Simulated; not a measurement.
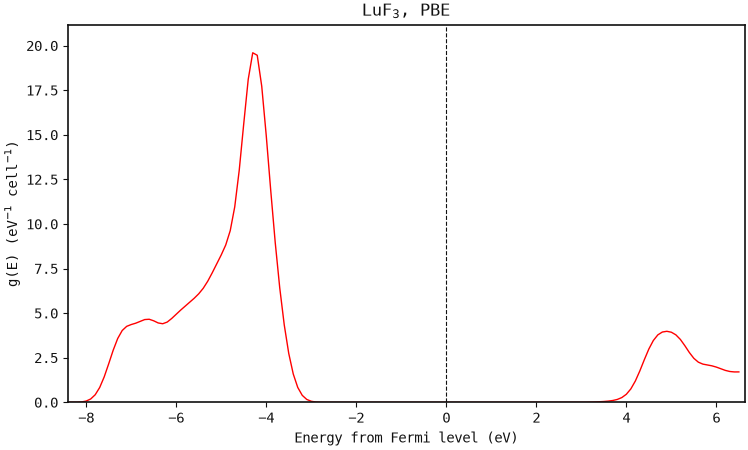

Density of states. Energies are counted from the Fermi level. The DOS curve is built from the levels of the k mesh with Gaussians 0.55 eV wide, which also blur the band edges; ripples of that width can come from the mesh.

Calculation on LuF₃, space group P-3m1 (No. 164), 4 atoms in the cell, relaxed with r2SCAN; a = 3.866 Å, c = 4.268 Å (hexagonal axes).

Method: PBE, built-in PAW set, no spin polarisation, no spin-orbit coupling, 12×12×6 k mesh, 420 eV cutoff.

Question: Is there a gap at the Fermi level, and how wide?

Answer: There is a gap; over the k points computed it is 6.79 eV (indirect; the smallest direct gap on the k mesh is 6.97 eV).

Question: Where is the tallest peak of the filled states in the window?

Answer: Within the window shown, the tallest peak of the filled states lies 0.9 eV under the valence-band top, at about 20 states per eV and cell.

Spin-orbit coupling is left out, which matters for Lu. LDA, GGA and most meta-GGA functionals understate gaps. Semilocal functionals put the filled 4f levels of Lu too high. The cell is at 4 GPa in this functional. The cell comes from a database of computed structures, and whether it is the stable form of this composition wasn't checked.

The PBE band structure behind this (4 atoms in its input) needed 7 s on 2 threads of Arm Neoverse V2. Launch command: `dft run input.yaml --threads 2 --pin off --max-ram 2211MiB --backend cpu --events-out ev --progress --plain --runs-dir out`. The host was shared, and the program was a development build.
